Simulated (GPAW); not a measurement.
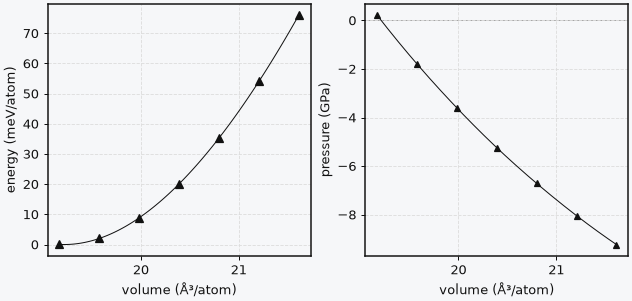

The plot gives the computed energy and pressure against volume for ScAs, space group Fm-3m (No. 225).

The given structure:
```
CELL_PARAMETERS angstrom
0.00000 2.73200 2.73200
2.73200 0.00000 2.73200
2.73200 2.73200 0.00000
ATOMIC_POSITIONS crystal
As 0.50000 0.50000 0.50000
Sc 0.00000 0.00000 0.00000
```

Method: PAW DFT in plane waves, on a grid or in atomic orbitals, no spin polarisation; energies at scaled volumes of the given cell, shape and fractions fixed, counted from the fit's minimum, third-order Birch-Murnaghan fit (GPAW 26.7.0). Level: LDA.

```tsv
setting	value
k mesh	8×8×8
occupations	Fermi–Dirac
smearing width	0.05 eV
potentials	PAW data sets made by gpaw setup for the functional
wave cutoff	600 eV
program settings	basis pw
```

How stiff is the solid, and where is its volume at rest?

A third-order Birch–Murnaghan fit gives V0 = 19.21 Å³/atom, B0 = 98.8 GPa and B′ = 4.0.

Read off the course of the pressure.

It falls from 0.22 GPa at volume 19.17 Å³/atom to −9.23 GPa at 21.61 Å³/atom, and changes sign near 19.21 Å³/atom.

Note: the fit and the printed pressures don't fully agree, or the minimum lies near the end of the range.

Timing: the LDA equation of state behind this (2 atoms in its input) took 54 s of wall time on one thread of Intel Xeon Platinum 8581C (Emerald Rapids). The host was shared, so the time is rough.
